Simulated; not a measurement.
**Si: density, localisation and related maps**

```
CELL_PARAMETERS angstrom
9.43105 0.00000 0.00000
-4.71552 8.16753 0.00000
0.00000 0.00000 5.66618
ATOMIC_POSITIONS crystal
Si 0.93353 0.56504 0.08262
Si 0.60020 0.89837 0.41595
Si 0.26686 0.23170 0.74928
Si 0.73314 0.76830 0.25072
Si 0.39980 0.10163 0.58405
Si 0.06647 0.43496 0.91738
Si 0.66667 0.33333 0.04575
Si 0.33333 0.66667 0.37909
Si 0.00000 0.00000 0.71242
Si 0.03516 0.26686 0.25072
Si 0.70183 0.60020 0.58405
Si 0.36849 0.93353 0.91738
Si 0.23170 0.96484 0.25072
Si 0.89837 0.29817 0.58405
Si 0.56504 0.63151 0.91738
Si 0.63151 0.06647 0.08262
Si 0.29817 0.39980 0.41595
Si 0.96484 0.73314 0.74928
Si 0.00000 0.00000 0.28758
Si 0.66667 0.33333 0.62091
Si 0.33333 0.66667 0.95425
Si 0.43496 0.36849 0.08262
Si 0.10163 0.70183 0.41595
Si 0.76830 0.03516 0.74928
```

Space group R-3; a cell that goes back to a database of computed crystals (as listed there, or changed since), not necessarily the ambient phase.

Computed with DFT r2SCAN, scalar-relativistic, plane waves, PAW.

In a PAW calculation such maps are meaningful between the atoms, not at the nuclei.

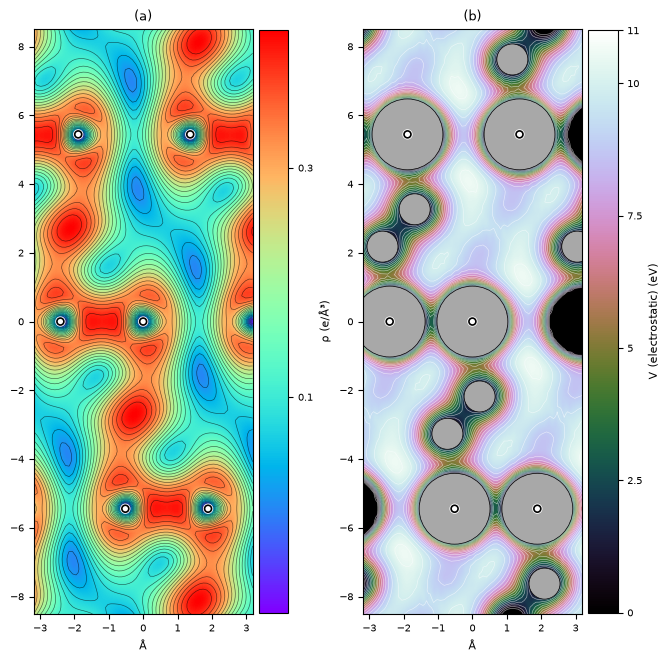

Figure 1. (a) valence charge density (pseudo); (b) electrostatic potential (local pseudopotential plus Hartree) felt by an electron on the (110) plane of the conventional cell. Circles mark the nuclei in the plane (Si). Grey discs cover the atomic cores in the potential map.

Question: What do the fields say about this system?

Answer:
- Atoms in the plane: Si.
- Atoms just off the plane (Si, 0.9 Å away) can leave unmarked features too.
- Si–Si (2.41 Å): ρ at the midpoint is about 0.53 e/Å³.
- Between the atoms the lowest density in this plane is 0.06 e/Å³.
- Outside the cores the potential energy rises away from the atoms and is highest about 2.0 Å from the nearest atoms; its zero is arbitrary.

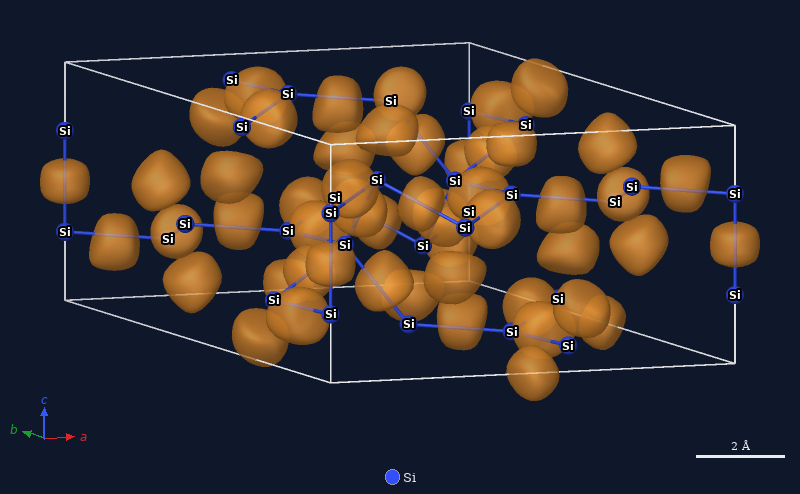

Figure 2. Isosurface of the electron localisation function at 0.8 (orange), seen at an oblique angle. Only the valence region is drawn (cores and ρ < 0.01 e/Å³ removed). Sticks mark near contacts.

Question: What do the ELF domains correspond to?

Answer: The surface consists of 48 regions between bonded Si–Si atoms, counted in one cell of 24 atoms. Regions shared between cells count once. Along the contacts the grid gives the following. Si–Si (2.34 Å): the ELF peaks at about 0.95 between the atoms. Si–Si (2.39 Å): the ELF peaks at about 0.95 between the atoms.

Question: Does the calculation make it a metal, or give it a gap?

Answer: It is gapless in this calculation (a metal or semimetal).

Time and hardware: a run of the r2SCAN single point behind this (8 atoms in its input) took 60 s (wall time) on 2 threads of Arm Neoverse V2, with a peak memory of 1.4 GiB. The command was `dft run input.yaml --threads 2 --pin off --max-ram 5120MiB --backend cpu --events-out ev --progress --plain --runs-dir out`. The host was shared with other jobs. The program was a development build.
